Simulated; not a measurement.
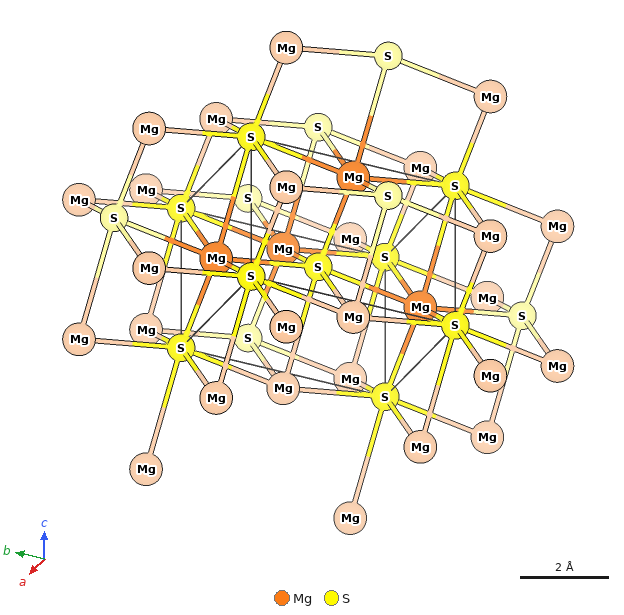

A ball-and-stick picture of a crystal structure, seen from a general direction. The parallelepiped is the conventional unit cell. The bonded neighbours beyond the faces are included, in fainter colours.

MgS, space group Imm2 (No. 44), a = 3.68 Å, b = 5.20 Å, c = 3.68 Å, α = 90.00°, β = 90.00°, γ = 90.00°.

The calculation: DFT PBE, scalar-relativistic, plane waves, PAW, with a 420 eV plane-wave basis, k-points about 0.26 Å⁻¹ apart, Gaussian smearing of 0.05 eV, no spin polarisation.

### What is the band gap, if any?

A semiconductor at this level, with a gap of 2.84 eV on the k-mesh (the true edges may lie between mesh points, so the gap can be somewhat smaller).

### What is the computed pressure?

The computed pressure is 7.1 GPa (compressed: it would expand). The stress isn't hydrostatic: its largest component is 10.7 GPa in size.

The initial geometry was a structure as deposited in the Crystallography Open Database. The cell was then strained or its atoms displaced on purpose. It was run through an electronic-structure code as a DFT input.

At this level of theory the run's own cell isn't at rest (compressed, at 7 GPa and forces up to 1.5 eV/Å), so its distances can differ from those at equilibrium, the more so the softer the solid.

Run time: the PBE single point behind this (2 atoms in its input) took 4.5 s on one thread of Arm Neoverse V2, with a peak memory of 0.32 GiB. The command was `dft run input.yaml --threads 1 --pin off --max-ram 2560MiB --backend cpu --events-out ev --progress --plain --runs-dir out`. The host was shared, so the time is rough. The program was a development build.
